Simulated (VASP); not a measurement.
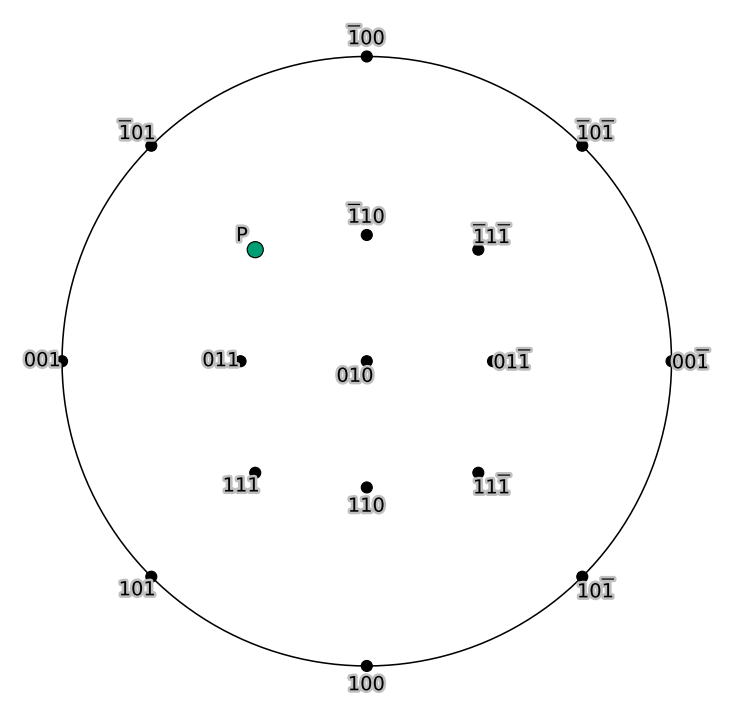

For Li₂Se, coordinates from a relaxation with VASP, VASP Kohn-Sham DFT of a periodic cell, PBE, VASP PAW PBE potentials, gw, light: stereographic projection of plane normals (upper hemisphere) centred on (0 1 0). Geometry calculated from the standardised cell; symmetry tolerance 0.002 Å.

a = 6.005 Å, b = 6.005 Å, c = 6.005 Å, α = 90.00°, β = 90.00°, γ = 90.00°.

Q: Index the pole marked P.

A: P is (−1 1 1), 54.7° from the centre.

Q: What is the angle between the normals of (0 0 −1) and (1 0 0), and what are their d_hkl = 1/|g|?

A: 90.0°; d = 6.005 Å and 6.005 Å.

The PBE cell relaxation behind this (3 atoms in its input) needed 32 s on one MPI rank of Intel Xeon Platinum 8175M (Skylake/Cascade Lake). Command: `mpirun -np 1 vasp_std > vasp.out`. The host was shared with other jobs.
